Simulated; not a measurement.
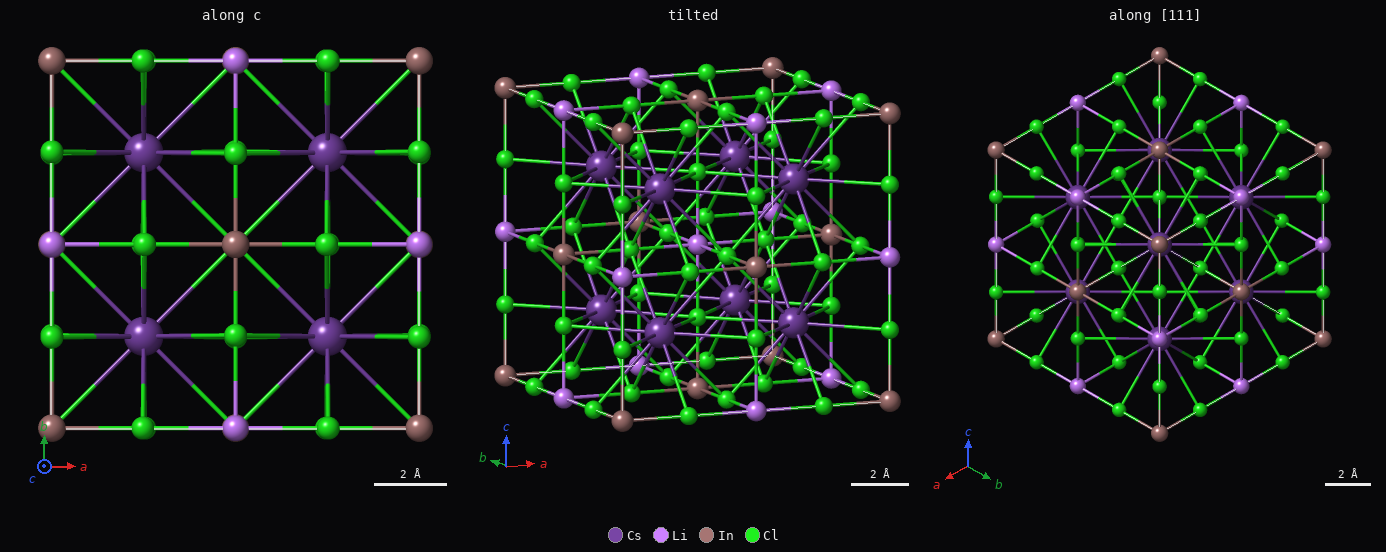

View along the c axis, slightly off an axis and along [111], drawn as a ball-and-stick model. The frame is the conventional unit cell; atoms at its boundary are shown with their periodic copies.

The composition is Cs$_{2}$LiInCl$_{6}$.

Q: Name the structure type.

A: Double perovskite (elpasolite, K₂NaAlF₆ type).

Q: What lies around Cs?

A: Twelve Cl in a cuboctahedral arrangement at about 3.6 Å.

Q: What is the topology of the bonding, in broad terms?

A: With all bonds counted the structure is a three-dimensional framework. Leaving out the bonds to Cs and Li, what remains is separate InCl6 groups.

Provenance: a structure listed in the Materials Project. The cell was then strained or its atoms displaced on purpose. The atoms were relaxed in a fixed cell with the program, DFT PBE, scalar-relativistic, plane waves, PAW.

Run time: the PBE relaxation behind this (10 atoms in its input) took 24 s on 2 threads of AMD EPYC (Zen 3), with a peak memory of 0.64 GiB. The host was shared, so the time is rough. The program was a development build.
